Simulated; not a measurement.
**Ga36TeN35 (cell with a defect): density, localisation and related maps**

Ga36TeN35 (cell with a defect), 72 atoms, a = 9.66 Å, b = 9.66 Å, c = 10.49 Å, α = 90.00°, β = 90.00°, γ = 120.00°.

The program warned that a starting moment wasn't kept; spin-polarised.

These are results of DFT PBE, scalar-relativistic, plane waves, PAW, not measurements.

The density is the valence pseudo-density of a PAW calculation; it isn't the true density close to the nuclei.

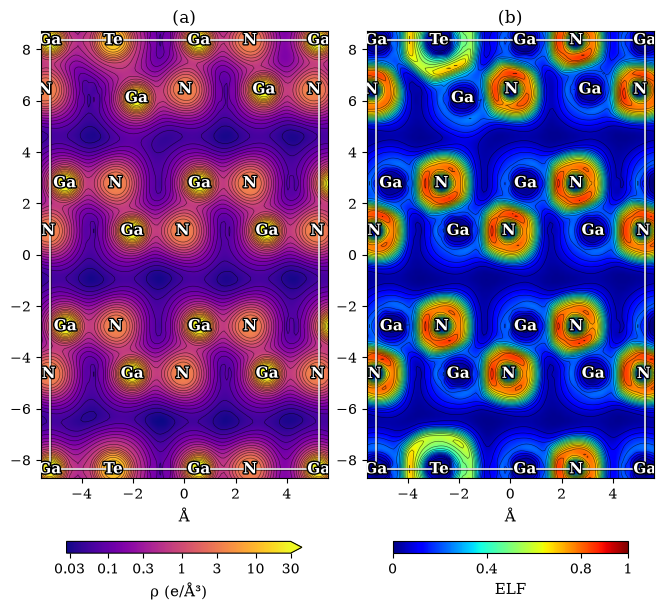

Figure 1. (a) valence pseudo-density; (b) electron localisation function on the (110) plane of the calculation cell.

Describe what can be read from this map.

Atoms in the plane: Ga, Te and N.
Ga–N (1.94 Å): ρ at the midpoint is about 0.77 e/Å³; the ELF peaks at about 0.85 in the valence shell of N, 0.7 Å from its nucleus, and is about 0.50 at the midpoint.
Ga–Te (2.43 Å): ρ at the midpoint is about 0.6 e/Å³; the ELF peaks at about 0.70 between the atoms.
Ga–N (1.97 Å): ρ at the midpoint is about 0.72 e/Å³; the ELF peaks at about 0.85 in the valence shell of N, 0.7 Å from its nucleus, and is about 0.45 at the midpoint.
Between the atoms the lowest density in this plane is 0.03 e/Å³.
The features right at Ga lie inside the PAW spheres, where the map follows smoothed inner orbitals and isn't to be read closely.

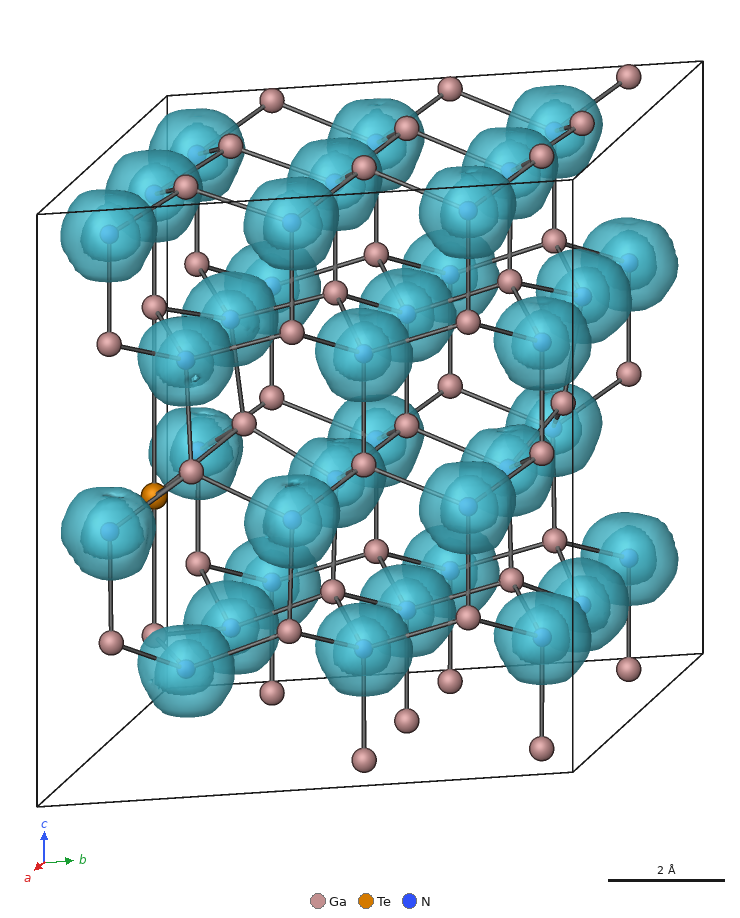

Figure 2. Isosurface of the electron localisation function at 0.75 (cyan), seen slightly off an axis. Core shells and regions of very low density are left out. Sticks mark near contacts.

Describe the localisation domains.

At this value the surface marks out 35 regions wrapped around N (the valence shell of each), counted in one cell of 72 atoms. Any copies at cell faces, edges or corners count once.


Ga–N (1.93 Å): the ELF peaks at about 0.85 in the valence shell of N, 0.7 Å from its nucleus, and is about 0.45 at the midpoint.

Does the calculation give a band gap?

It has no gap at the Fermi level at this level of theory.

The PBE relaxation behind this (72 atoms in its input) took 18 min (wall time) on 8 threads of Intel Xeon at 2.5 GHz (Skylake/Cascade Lake), with a peak memory of 13 GiB. Command: `dft run input.yaml --threads 8 --pin off --max-ram 20480MiB --backend cpu --events-out ev --progress --plain --runs-dir out`. The host was shared with other jobs. The program was a development build.
